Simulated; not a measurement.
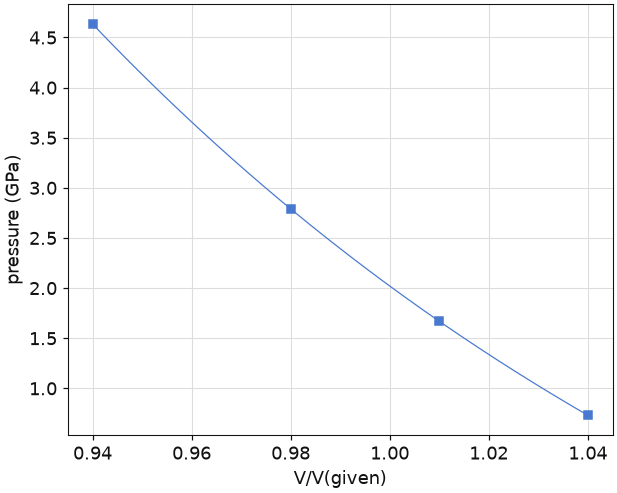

Plotted: pressure against V/V(given).

How it was computed, with an electronic-structure code: periodic Kohn-Sham DFT of a crystal at fixed atoms, scaled to the stated factor times the given cell; pressure positive in compression, energy less spherical unpolarised free atoms. Level: PBE.

**For which of these solids was it computed?**
A. AgCl, Fm-3m (No. 225), 21.3 Å³/atom
B. Mg, Im-3m (No. 229), 12.9 Å³/atom
C. AgI, P6_3mc (No. 186), 34.1 Å³/atom
D. Li, Fm-3m (No. 225), 21.4 Å³/atom

C, AgI: pressure from 0.730 GPa to 4.633 GPa. The others give: AgCl, pressure from −0.914 GPa to 5.245 GPa; Li, pressure from −1.277 GPa to 0.119 GPa; Mg, pressure from 50.2 GPa to 78.0 GPa.

For AgI, limits of the calculation: field gradient without spin-orbit coupling on heavy atoms; no spin-orbit coupling on heavy atoms; the volumes run don't bracket the minimum of the energy, so any equilibrium value is extrapolated; the atomic fractions, and in a volume scan the shape, are frozen while scaling, which makes layered, chain and framework solids too stiff.

For Mg, limits of the calculation: cell far from its zero-pressure volume; the volumes run don't bracket the minimum of the energy, so any equilibrium value is extrapolated.

Cost: 34 timed runs behind this took 0.96 to 34 s of wall time each (median 2.2 s), on one thread of Arm Neoverse V1 or Arm Neoverse V2. Launch command of the longest: `dft run input.yaml --threads 1 --pin off --max-ram 3072MiB --backend cpu --events-out ev --progress --plain --runs-dir out`. The hosts were shared, so the times are rough. The program was a development build.
